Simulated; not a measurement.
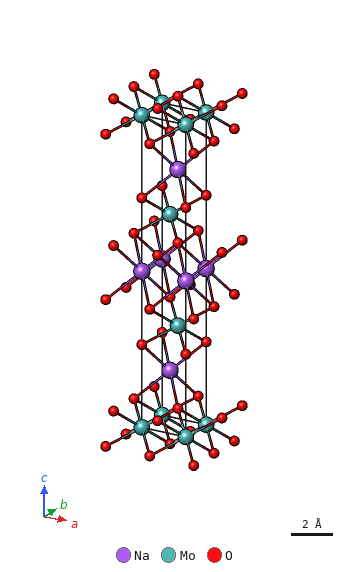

Starting structure of a crystal of NaMoO2 (set up in R-3m). A ball-and-stick model of the conventional cell (3 times the calculation's cell), seen slightly off an axis. Lengths and directions refer to the drawn axes.

Case: no spin polarisation.

Computed with DFT PBE+U, scalar-relativistic, plane waves, PAW.

Input file:
```yaml
crystal:
  lattice:
    - [1.616775398, 0.9334457113, 5.2193168099]
    - [-1.616775398, 0.9334457113, 5.2193168099]
    - [0.0, -1.8668914225, 5.2193168099]
  atoms:
    - { symbol: Na, position: [0.5, 0.5, 0.5] }
    - { symbol: Mo, position: [0.0, 0.0, 0.0] }
    - { symbol: O, position: [0.26510395, 0.26510395, 0.26510395] }
    - { symbol: O, position: [0.73489605, 0.73489605, 0.73489605] }
basis:
  ecutwfc: 420
kpoints:
  mp_grid: { grid: [12, 12, 12] }
hamiltonian:
  xc: pbe
  hubbard: { sites: [{ species: Mo, l: d, u_eff: 4.38 }] }
scf:
  occupations: { method: gaussian, width: 0.02 }
output:
  forces: true
  stress: true
  eigenvalues: true
relax:
  adjacent_minimum: "off"
  f_tol: 0.01
  max_steps: 60
  cell: { stress_tol: 0.05 }
```

Run as
```bash
dft run input.yaml --threads 1 --pin off --max-ram 2560MiB --backend cpu --events-out ev --progress --plain --runs-dir out
```

**Where does the relaxation end?**

Over 9 accepted moves (12 points after the start) the energy falls by 0.812 eV per cell of the calculation. Largest force component: 0.4 eV/Å at the start, under 0.0001 eV/Å at the end. Pressure: −1.97 GPa at the start and 0.00 GPa at the end. At 3 points the geometry stayed and the basis and grid were re-selected for the new cell (energy shift of 22.8 meV per cell of the calculation at most each time). The largest moves relative to the cell, 0.14 Å, are those of O3 and O4. O4 goes along +c. Mo and Na stay in place. The drawn cell changes as follows: a = b 3.234 → 2.880 Å (−10.9 %), c 15.658 → 17.788 Å (+13.6 %); the volume changes by −9.9 %. Near-neighbour distances that change, for instance: Mo2–Mo2 3.234 → 2.880 Å, Na1–Na1 3.234 → 2.880 Å, Na1–O3 2.421 → 2.315 Å, Mo2–O3 2.151 → 2.144 Å. Bond angles that change, for instance: Mo2–O4–Mo2 97.5° → 84.4°, O3–Mo2–O4 82.5° → 95.6°, O3–Mo2–O3 97.5° → 84.4°. The space group stays R-3m (No. 166). The run may lie on a higher electronic state than the lowest, so the end point isn't shown to be the ground-state structure.

The end point in the same view:

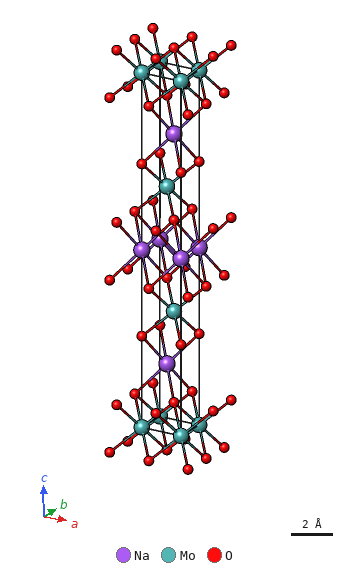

Timing: the PBE+U cell relaxation behind this (4 atoms in its input) took 4.5 min on one thread of Arm Neoverse V2, with a peak memory of 0.78 GiB. The host was shared, and the program was a development build.
